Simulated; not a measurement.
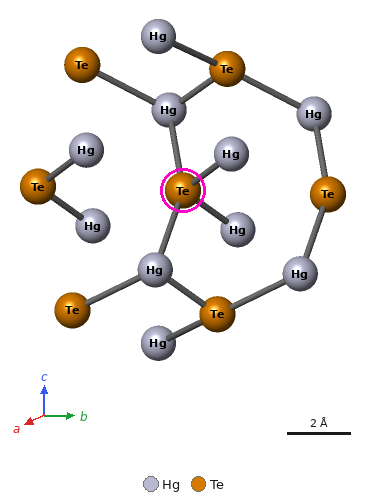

Perfect HgTe. A ball-and-stick model of the atoms within 6.0 Å of one point, in a slice 5.0 Å thick across the line of sight, seen from a free direction.

The calculation used DFT, PBE, plane-wave PAW, default files, scalar-relativistic. Settings: plane-wave cutoff 420 eV; k-point mesh 3 × 3 × 2; occupations fermi dirac; smearing width 0.01 eV; no spin polarisation. The axes drawn are those of the host's conventional cell.

A tellurium atom is replaced by selenium at the ringed place, in charge state 0. The supercell has 24 sites, and the atoms are relaxed at the host's cell.

Q: Predict the relaxed surroundings of the defect.

A: In the host the Te atom has 2 Hg at 2.72 Å; the Se atom ends with 2 Hg at 2.58 Å. Of the host's atoms, a mercury atom moves furthest from its site, by 0.10 Å. The Se atom itself moves about 0.07 Å from where it was put, the exact value depending on how a shift of the host is counted. Relaxing the atoms from the host's sites lowers the energy by 0.14 eV.

The relaxed defect, seen from the same direction:

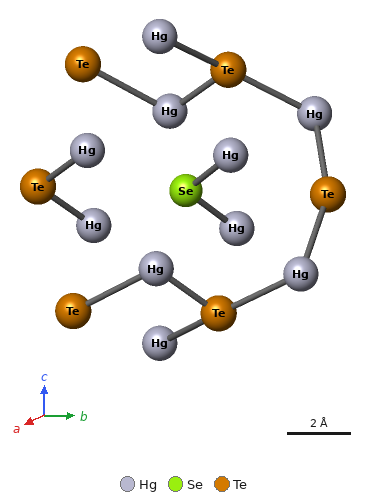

Cost: the run behind this (24 atoms in its input) took 1.7 min of wall time on 4 threads of Intel Xeon 6975P-C (Granite Rapids), with a peak memory of 4.8 GiB. Launch command: `dft run input.yaml --threads 4 --pin off --max-ram 8192MiB --backend cpu --events-out ev --progress --plain --runs-dir out`. The machine was shared, so the time is rough. The program was a development build.
